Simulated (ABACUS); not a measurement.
Electronic-structure run of MnO2 (part 1 of 3)

The run: band-structure run of MnO2 (P6₃/mmc, 6 atoms in the cell). Method and program: Kohn-Sham DFT of a periodic cell, PBEsol, SG15 ONCV 1.2 PBE, spin-polarised (ABACUS 3.10.1).

The structure derives from a Materials Project entry.

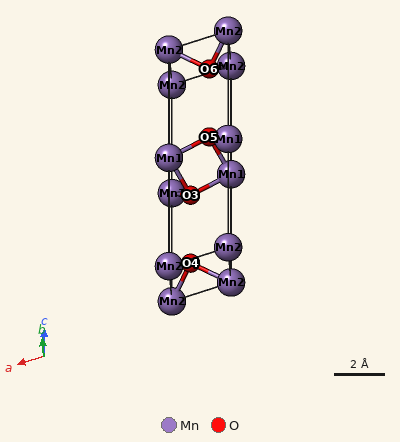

The structure (ball-and-stick view of the cell of the calculation, seen at an oblique angle; atoms are numbered from 1 in the order of the input). An atom can appear more than once, as a periodic image.

### Input
```
INPUT_PARAMETERS
suffix              MnO2
calculation         scf
basis_type          pw
pseudo_dir          ./
symmetry            1
dft_functional      pbesol
ecutwfc             97
pseudo_rcut         7
nspin               2
nbands              43
ks_solver           dav
smearing_method     fd
smearing_sigma      0.00367493
scf_thr             1e-08
scf_nmax            100
mixing_type         broyden
mixing_beta         0.4
cal_force           1
cal_stress          1
out_chg             1
kpar                4
```

### File STRU
```
ATOMIC_SPECIES
Mn 54.9380 Mn_ONCV_PBE-1.2.upf
O 15.9990 O_ONCV_PBE-1.2.upf

LATTICE_CONSTANT
1.8897261246

LATTICE_VECTORS
2.8549554371 0.0000000000 0.0000000000
-1.4274777185 2.4724639352 0.0000000000
0.0000000000 0.0000000000 10.2217427273

ATOMIC_POSITIONS
Direct

Mn
0.0
2
0.0000000000 0.0000000000 0.5000000000 1 1 1 mag 4
0.0000000000 0.0000000000 0.0000000000 1 1 1 mag 4

O
0.0
4
0.6666666667 0.3333333333 0.4068564500 1 1 1 mag 0
0.6666666667 0.3333333333 0.0931435500 1 1 1 mag 0
0.3333333333 0.6666666667 0.5931435500 1 1 1 mag 0
0.3333333333 0.6666666667 0.9068564500 1 1 1 mag 0
```

### File KPT
```
K_POINTS
0
Gamma
9 9 2 0 0 0
```

Machine: 4 threads of AMD EPYC (Zen 3), 32 GiB of memory available, shared host.

Launched with:
```bash
OMP_NUM_THREADS=1 mpirun -np 4 abacus > log
```

### The program's output
```
ABACUS v3.10.1

               Atomic-orbital Based Ab-initio Computation at UStc

 ------------------------------------------------------------------------------------

 READING GENERAL INFORMATION
                           global_out_dir = OUT.MnO2/
                           global_in_card = INPUT
                               pseudo_dir = ./
                              orbital_dir =
                                    DSIZE = 4
                                    GSIZE = 1

 READING UNITCELL INFORMATION
                                    ntype = 2
                  lattice constant (Bohr) = 1.88973
              lattice constant (Angstrom) = 1

 READING ATOM TYPE 1
                               atom label = Mn
                      L=0, number of zeta = 1
                      L=1, number of zeta = 1
                      L=2, number of zeta = 1
             number of atom for this type = 2
               magnetization of element 1 = 4

 READING ATOM TYPE 2
                               atom label = O
                      L=0, number of zeta = 1
                      L=1, number of zeta = 1
                      L=2, number of zeta = 1
             number of atom for this type = 4
               magnetization of element 2 = 0

                        TOTAL ATOM NUMBER = 6
DIRECT COORDINATES
    atom                   x                   y                   z     mag                  vx                  vy                  vz
taud_Mn1            0.0000000000        0.0000000000        0.5000000000  4.0000        0.0000000000        0.0000000000        0.0000000000
taud_Mn2            0.0000000000        0.0000000000        0.0000000000  4.0000        0.0000000000        0.0000000000        0.0000000000
taud_O1            0.6666666667        0.3333333333        0.4068564500  0.0000        0.0000000000        0.0000000000        0.0000000000
taud_O2            0.6666666667        0.3333333333        0.0931435500  0.0000        0.0000000000        0.0000000000        0.0000000000
taud_O3            0.3333333333        0.6666666667        0.5931435500  0.0000        0.0000000000        0.0000000000        0.0000000000
taud_O4            0.3333333333        0.6666666667        0.9068564500  0.0000        0.0000000000        0.0000000000        0.0000000000

                          Volume (Bohr^3) = 486.912
                             Volume (A^3) = 72.1529

 Lattice vectors: (Cartesian coordinate: in unit of a_0)
             +2.85496                  +0                  +0
             -1.42748            +2.47246                  +0
                   +0                  +0            +10.2217
 Reciprocal vectors: (Cartesian coordinate: in unit of 2 pi/a_0)
            +0.350268           +0.202227                  -0
                   -0           +0.404455                  -0
                   +0                  -0          +0.0978307
 The esolver type has been set to : ksdft_pw

                PAO radial cut off (Bohr) = 7

 Read in pseudopotential file is Mn_ONCV_PBE-1.2.upf
                     pseudopotential type = NC
          exchange-correlation functional = PBE
                 nonlocal core correction = 0
                        valence electrons = 15
                                     lmax = 2
                           number of zeta = 0
                     number of projectors = 6
                           L of projector = 0
                           L of projector = 0
                           L of projector = 1
                           L of projector = 1
                           L of projector = 2
                           L of projector = 2
 XC functional updated to : pbesol
          exchange-correlation functional = PBESOL
                PAO radial cut off (Bohr) = 7

 Read in pseudopotential file is O_ONCV_PBE-1.2.upf
                     pseudopotential type = NC
          exchange-correlation functional = PBE
                 nonlocal core correction = 0
                        valence electrons = 6
                                     lmax = 1
                           number of zeta = 0
                     number of projectors = 4
                           L of projector = 0
                           L of projector = 0
                           L of projector = 1
                           L of projector = 1
 XC functional updated to : pbesol
          exchange-correlation functional = PBESOL
     initial pseudo atomic orbital number = 0
 The readin total magnetization is 8

 SETUP THE ELECTRONS NUMBER
            electron number of element Mn = 15
      total electron number of element Mn = 30
             electron number of element O = 6
       total electron number of element O = 24
            AUTOSET number of electrons:  = 54
                           occupied bands = 27
                                   NBANDS = 43
                                   NLOCAL = 54

%%%%%%%%%%%%%%%%%%%%%%%%%%%%%%%%%%%%%%%%%%%%%%%%%%%%%%%%%%%%%%%%%%%%%%%%%%%%%%%%%%%%%%%%%%%%%%%%%%%%%%%%%%
 Warning: the number of valence electrons in pseudopotential > 7 for Mn: [Ar] 3d5 4s2
 Pseudopotentials with additional electrons can yield (more) accurate outcomes, but may be less efficient.
 If you're confident that your chosen pseudopotential is appropriate, you can safely ignore this warning.
%%%%%%%%%%%%%%%%%%%%%%%%%%%%%%%%%%%%%%%%%%%%%%%%%%%%%%%%%%%%%%%%%%%%%%%%%%%%%%%%%%%%%%%%%%%%%%%%%%%%%%%%%%

 SETUP THE PLANE WAVE BASIS
 energy cutoff for charge/potential (unit:Ry) = 388
            fft grid for charge/potential = [ 36, 36, 125 ]
                        fft grid division = [ 1, 1, 1 ]
        big fft grid for charge/potential = [ 36, 36, 125 ]
                                     nbxx = 162000
                                     nrxx = 162000

 SETUP PLANE WAVES FOR CHARGE/POTENTIAL
                    number of plane waves = 62653
                         number of sticks = 769

 PARALLEL PW FOR CHARGE/POTENTIAL
     PROC   COLUMNS(POT)             PW
        1            769          62653
 --------------- sum -------------------
        1            769          62653
                            number of |g| = 3005
                                  max |g| = 35.0853
                                  min |g| = 0

----------- Double Check Mixing Parameters Begin ------------
mixing_type: broyden
mixing_beta: 0.4
mixing_gg0: 1
mixing_gg0_min: 0.1
mixing_beta_mag: 1.6
mixing_gg0_mag: 0
mixing_ndim: 8
----------- Double Check Mixing Parameters End ------------

 LATTICE VECTORS: (CARTESIAN COORDINATE: IN UNIT OF A0)
             +2.85496                  +0                  +0
             -1.42748            +2.47246                  +0
                   +0                  +0            +10.2217
                       right hand lattice = 1
                                   NORM_A = 2.85496
                                   NORM_B = 2.85496
                                   NORM_C = 10.2217
                           ALPHA (DEGREE) = 90
                           BETA  (DEGREE) = 90
                           GAMMA (DEGREE) = 120

 The lattice vectors have been changed (STRU_SIMPLE.cif)

(for optimal symmetric configuration:)
                             BRAVAIS TYPE = 4
                     BRAVAIS LATTICE NAME = 04. Hexagonal cell
                                    ibrav = 4
                                    IBRAV = 4
                                  BRAVAIS = HEXAGONAL CELL
                       LATTICE CONSTANT A = 2.85496
                                C/A RATIO = 3.58035
Original cell was already a primitive cell.
                        ROTATION MATRICES = 24
              PURE POINT GROUP OPERATIONS = 12
                   SPACE GROUP OPERATIONS = 24
                                       C2 = 3
                                       C3 = 2
                                       C4 = 0
                                       C6 = 0
                                       S1 = 3
                                       S3 = 0
                                       S4 = 0
                                       S6 = 2
                              POINT GROUP = D_3d
                                       C2 = 7
                                       C3 = 2
                                       C4 = 0
                                       C6 = 2
                                       S1 = 7
                                       S3 = 2
                                       S4 = 0
                                       S6 = 2
               POINT GROUP IN SPACE GROUP = D_6h

 SETUP K-POINTS
                                    nspin = 2
                   Input type of k points = Monkhorst-Pack(Gamma)
                                   nkstot = 162
                       right hand lattice = 1
(for reciprocal lattice: )
                             BRAVAIS TYPE = 4
                     BRAVAIS LATTICE NAME = 04. Hexagonal cell
                                    ibrav = 4
                       right hand lattice = 1
(for k-lattice: )
                             BRAVAIS TYPE = 4
                     BRAVAIS LATTICE NAME = 04. Hexagonal cell
                                    ibrav = 4
                       right hand lattice = 1
                        ROTATION MATRICES = 24
                               nkstot_ibz = 24
K-POINTS REDUCTION ACCORDING TO SYMMETRY
     IBZ    DIRECT_X    DIRECT_Y    DIRECT_Z  WEIGHT  ibz2bz
       1  0.00000000  0.00000000  0.00000000  0.0062       0
       2 -0.11111111  0.11111111  0.00000000  0.0370       1
       3 -0.22222222  0.22222222  0.00000000  0.0370       2
       4 -0.33333333  0.33333333  0.00000000  0.0370       3
       5 -0.44444444  0.44444444  0.00000000  0.0370       4
       6 -0.11111111  0.22222222  0.00000000  0.0370      10
       7 -0.22222222  0.33333333  0.00000000  0.0741      11
       8 -0.33333333  0.44444444  0.00000000  0.0741      12
       9  0.44444444  0.44444444  0.00000000  0.0370      13
      10 -0.22222222  0.44444444  0.00000000  0.0370      20
      11  0.44444444  0.33333333  0.00000000  0.0741      21
      12  0.33333333  0.33333333  0.00000000  0.0123      30
      13  0.00000000  0.00000000  0.50000000  0.0062      81
      14 -0.11111111  0.11111111  0.50000000  0.0370      82
      15 -0.22222222  0.22222222  0.50000000  0.0370      83
      16 -0.33333333  0.33333333  0.50000000  0.0370      84
      17 -0.44444444  0.44444444  0.50000000  0.0370      85
      18 -0.11111111  0.22222222  0.50000000  0.0370      91
      19 -0.22222222  0.33333333  0.50000000  0.0741      92
      20 -0.33333333  0.44444444  0.50000000  0.0741      93
      21  0.44444444  0.44444444  0.50000000  0.0370      94
      22 -0.22222222  0.44444444  0.50000000  0.0370     101
      23  0.44444444  0.33333333  0.50000000  0.0741     102
      24  0.33333333  0.33333333  0.50000000  0.0123     111

                               nkstot now = 24
[... K-POINTS DIRECT COORDINATES: 24 rows ...]

           k-point number in this process = 6
       minimum distributed K point number = 6
[... stars of the k points ...]
                             nks(nspin=2) = 12
                          nkstot(nspin=2) = 48

[... K-POINTS CARTESIAN COORDINATES: 12 rows ...]

[... K-POINTS DIRECT COORDINATES: 12 rows ...]

 SETUP PLANE WAVES FOR WAVE FUNCTIONS
     energy cutoff for wavefunc (unit:Ry) = 97
              fft grid for wave functions = [ 36, 36, 125 ]
                    number of plane waves = 9287
                         number of sticks = 211

 PARALLEL PW FOR WAVE FUNCTIONS
     PROC   COLUMNS(POT)             PW
        1            211           9287
 --------------- sum -------------------
        1            211           9287

 SETUP NONLOCAL PSEUDOPOTENTIALS IN PLANE WAVE BASIS
 Mn non-local projectors:
 projector 1 L=0
 projector 2 L=0
 projector 3 L=1
 projector 4 L=1
 projector 5 L=2
 projector 6 L=2
 O non-local projectors:
 projector 1 L=0
 projector 2 L=0
 projector 3 L=1
 projector 4 L=1
      TOTAL NUMBER OF NONLOCAL PROJECTORS = 68

 Init Non-Local PseudoPotential table :
 Init Non-Local-Pseudopotential done.

                                     npwx = 7915

 -------------------------------------------
 SELF-CONSISTENT
 -------------------------------------------
                                 init_chg = atomic

 PW ALGORITHM --------------- ION=   1  ELEC=   1--------------------------------

          total magnetism (Bohr mag/cell) = 6
       absolute magnetism (Bohr mag/cell) = 6.26171
                        nelec for spin up = 30
                      nelec for spin down = 24

 Density error is 2.44348082729
                          Error Threshold = 0.01
----------------------------------------------------------
     Energy           Rydberg                 eV
----------------------------------------------------------
 E_KohnSham     -524.4340594501      -7135.2914337916
 E_Harris       -540.2709457730      -7350.7633263624
 E_Fermi        0.6091487646         8.2878941276
----------------------------------------------------------

 PW ALGORITHM --------------- ION=   1  ELEC=   2--------------------------------
          total magnetism (Bohr mag/cell) = 5.58859341119
       absolute magnetism (Bohr mag/cell) = 5.60003170808
                        nelec for spin up = 29.7942967056
                      nelec for spin down = 24.2057032944

 Density error is 2.40671715882
                          Error Threshold = 0.00452496449498
----------------------------------------------------------
     Energy           Rydberg                 eV
----------------------------------------------------------
 E_KohnSham     -524.8065107540      -7140.3588937530
 E_Harris       -501.9450208886      -6829.3123668141
 E_Fermi        0.4590530442         6.2457370851
----------------------------------------------------------

 PW ALGORITHM --------------- ION=   1  ELEC=   3--------------------------------
          total magnetism (Bohr mag/cell) = 5.99997831663
       absolute magnetism (Bohr mag/cell) = 6.04179895124
                        nelec for spin up = 29.9999891583
                      nelec for spin down = 24.0000108417

 Density error is 0.131214398752
                          Error Threshold = 0.00445688362744
----------------------------------------------------------
     Energy           Rydberg                 eV
----------------------------------------------------------
 E_KohnSham     -525.2152024484      -7145.9194295225
 E_Harris       -528.9513651001      -7196.7525302395
 E_Fermi        0.5382239749         7.3229128582
----------------------------------------------------------

 PW ALGORITHM --------------- ION=   1  ELEC=   4--------------------------------
          total magnetism (Bohr mag/cell) = 5.99999347999
       absolute magnetism (Bohr mag/cell) = 6.07258111852
                        nelec for spin up = 29.99999674
                      nelec for spin down = 24.00000326

 Density error is 0.0269479327646
                          Error Threshold = 0.000242989627318
----------------------------------------------------------
     Energy           Rydberg                 eV
----------------------------------------------------------
 E_KohnSham     -525.2148224229      -7145.9142590095
 E_Harris       -526.4345477691      -7162.5094737132
 E_Fermi        0.5270483498         7.1708606783
----------------------------------------------------------

 PW ALGORITHM --------------- ION=   1  ELEC=   5--------------------------------
          total magnetism (Bohr mag/cell) = 5.99998758982
       absolute magnetism (Bohr mag/cell) = 6.14250864451
                        nelec for spin up = 29.9999937949
                      nelec for spin down = 24.0000062051

 Density error is 0.00770896342069
                          Error Threshold = 4.99035791936e-05
----------------------------------------------------------
     Energy           Rydberg                 eV
----------------------------------------------------------
 E_KohnSham     -525.2209150902      -7145.9971540010
 E_Harris       -523.7930238197      -7126.5696965980
 E_Fermi        0.5190701696         7.0623119682
----------------------------------------------------------

 PW ALGORITHM --------------- ION=   1  ELEC=   6--------------------------------
          total magnetism (Bohr mag/cell) = 5.99999327557
       absolute magnetism (Bohr mag/cell) = 6.13344823939
                        nelec for spin up = 29.9999966378
                      nelec for spin down = 24.0000033622

 Density error is 0.00174849360617
                          Error Threshold = 1.42758581865e-05
----------------------------------------------------------
     Energy           Rydberg                 eV
----------------------------------------------------------
 E_KohnSham     -525.2209539574      -7145.9976828164
 E_Harris       -524.5306078366      -7136.6050419816
 E_Fermi        0.5242883526         7.1333089897
----------------------------------------------------------
```
